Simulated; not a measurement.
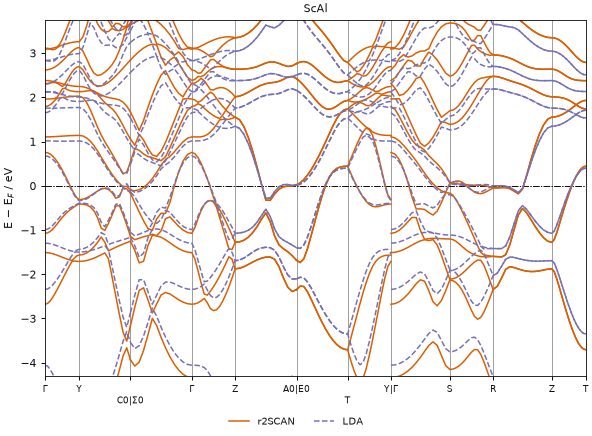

Band structures of ScAl, space group Cmcm (No. 63), 4 atoms in the cell, by two methods on the same cell. Each is counted from its own Fermi level.

### What changes from one method to the other?

Both give a metal. The 5 bands that come within 1 eV of the Fermi level differ by 0.13 eV on average and by 0.32 eV at most (between E0 and T).

Settings. r2SCAN: DFT r2SCAN, scalar-relativistic, plane waves, PAW, no spin polarisation, 10×10×12 k mesh, 500 eV cutoff, Gaussian smearing of 0.1 eV. LDA: DFT LDA, scalar-relativistic, plane waves, PAW, no spin polarisation, 10×10×12 k mesh, 420 eV cutoff.

Of two timed runs behind this (inputs of 4 atoms), the shorter took 51 s of wall time and the longer 82 s, on one thread of Intel Xeon 6975P-C (Granite Rapids). The hosts were shared with other jobs. The program was a development build.
